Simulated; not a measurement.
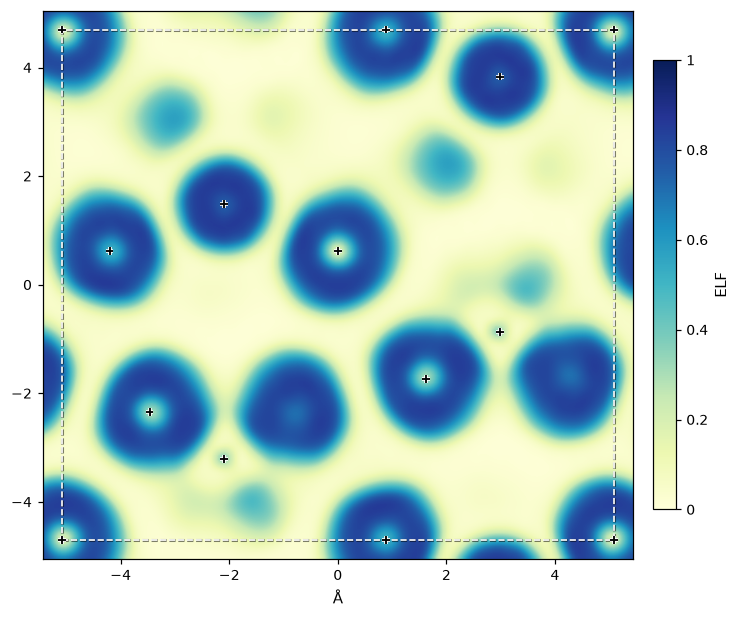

The ELF on a plane through atoms (crosses mark nuclei in the plane).

Level of theory: DFT PBE, scalar-relativistic, plane waves, PAW.

Candidates:
A. CdTe, a = 6.62 Å, b = 6.62 Å, c = 6.62 Å, α = 90.00°, β = 90.00°, γ = 90.00°. Space group F-43m; a cell that goes back to a database of computed crystals (as listed there, or changed since), not necessarily the ambient phase.
B. Ga2O3, a = 7.64 Å, b = 7.76 Å, c = 8.52 Å, α = 72.52°, β = 75.43°, γ = 67.19°. Space group C2/m; a cell that goes back to a database of computed crystals (as listed there, or changed since), not necessarily the ambient phase.
C. HfSiO4, a = 6.64 Å, b = 6.64 Å, c = 10.17 Å, α = 109.06°, β = 109.06°, γ = 90.00°. Space group I4₁/amd; a cell that goes back to a database of computed crystals (as listed there, or changed since), not necessarily the ambient phase.

> Which system is this?

Candidate C: HfSiO4 on the (110) plane of the calculation cell, which holds Hf, Si and O. Si–O (1.64 Å): the ELF peaks at about 0.85 between the atoms; a polar covalent bond. Hf–O (2.28 Å): the ELF peaks at about 0.85 in the valence shell of O, 0.7 Å from its nucleus, and drops to about 0.15 between the two atoms (no shared electron pair shows on this line).

Wall time of the runs: PBE cell relaxation (2 atoms), 1.8 s; PBE single point (2 runs, 36 to 40 atoms), 5.3 to 5.9 s each. They ran on 8 threads of Arm Neoverse V1 or Arm Neoverse V2. The times give a sense of scale, and aren't a controlled comparison. The hosts were shared with other jobs. The program was a development build.
